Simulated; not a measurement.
LiTi₂O₄ (space group Fd-3m, No. 227): the end point of a relaxation (final pressure about -5.3 GPa) with DFT, PAW plane waves, r2scan.

```
Li Ti O
1.0
     8.49789    0.00000    0.00000
     0.00000    8.49789    0.00000
     0.00000    0.00000    8.49789
Li Ti O
8 16 32
Direct
  0.00000 0.00000 0.50000
  0.25000 0.75000 0.25000
  0.00000 0.50000 0.00000
  0.25000 0.25000 0.75000
  0.50000 0.00000 0.00000
  0.75000 0.75000 0.75000
  0.50000 0.50000 0.50000
  0.75000 0.25000 0.25000
  0.12500 0.12500 0.12500
  0.62500 0.87500 0.37500
  0.87500 0.87500 0.12500
  0.37500 0.12500 0.37500
  0.12500 0.62500 0.62500
  0.62500 0.37500 0.87500
  0.87500 0.37500 0.62500
  0.37500 0.62500 0.87500
  0.62500 0.12500 0.62500
  0.12500 0.87500 0.87500
  0.37500 0.87500 0.62500
  0.87500 0.12500 0.87500
  0.62500 0.62500 0.12500
  0.12500 0.37500 0.37500
  0.37500 0.37500 0.12500
  0.87500 0.62500 0.37500
  0.38893 0.88893 0.38893
  0.36107 0.13893 0.13893
  0.61107 0.11107 0.38893
  0.13893 0.36107 0.13893
  0.88893 0.11107 0.11107
  0.36107 0.36107 0.36107
  0.11107 0.88893 0.11107
  0.13893 0.13893 0.36107
  0.38893 0.38893 0.88893
  0.36107 0.63893 0.63893
  0.61107 0.61107 0.88893
  0.13893 0.86107 0.63893
  0.88893 0.61107 0.61107
  0.36107 0.86107 0.86107
  0.11107 0.38893 0.61107
  0.13893 0.63893 0.86107
  0.88893 0.88893 0.88893
  0.86107 0.13893 0.63893
  0.11107 0.11107 0.88893
  0.63893 0.36107 0.63893
  0.38893 0.11107 0.61107
  0.86107 0.36107 0.86107
  0.61107 0.88893 0.61107
  0.63893 0.13893 0.86107
  0.88893 0.38893 0.38893
  0.86107 0.63893 0.13893
  0.11107 0.61107 0.38893
  0.63893 0.86107 0.13893
  0.38893 0.61107 0.11107
  0.86107 0.86107 0.36107
  0.61107 0.38893 0.11107
  0.63893 0.63893 0.36107
```

Bonds are taken as O–Ti below 2.3 Å; Li is left out of the net, as the electropositive filling of the structure; no other contact counts. The graph is simplified in the usual way: terminal and isolated atoms are pruned, two-connected atoms become edges.

What net does this leave?

The result is a binodal (3,6)-connected, three-periodic net: O is a 3-connected node; Ti is a 6-connected node, in the ratio 2:1. It is a single net, without interpenetration.

| node | links | point symbol | coordination sequence |
| --- | --- | --- | --- |
| O | 3 | 4³ | 3 12 10 33 |
| Ti | 6 | 4⁶·12⁹ | 6 6 20 18 |

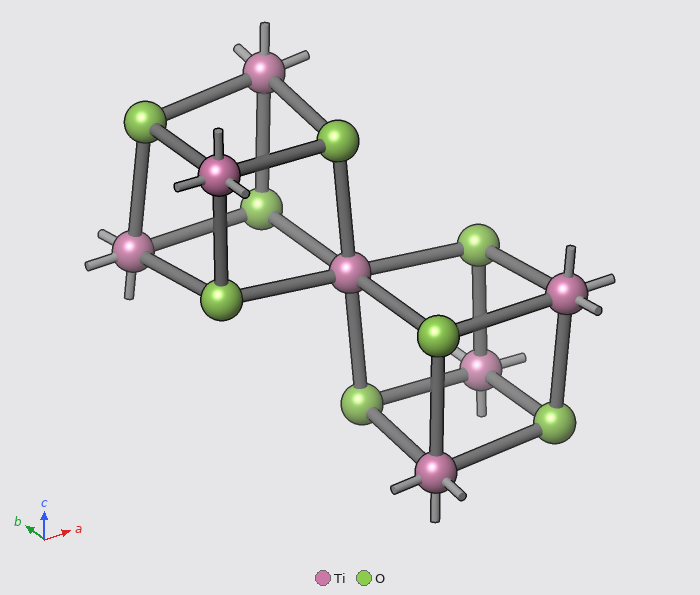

Nodes are coloured by element. Edges to nodes outside the piece are drawn as stubs.

Run time: the run behind this (14 atoms in its input) took 2 min (wall time) on 2 threads of Arm Neoverse V1. Launch command: `dft run input.yaml --threads 2 --pin off --max-ram 3584MiB --backend cpu --events-out ev --progress --plain --runs-dir out`. The host was shared, and the program was a development build.
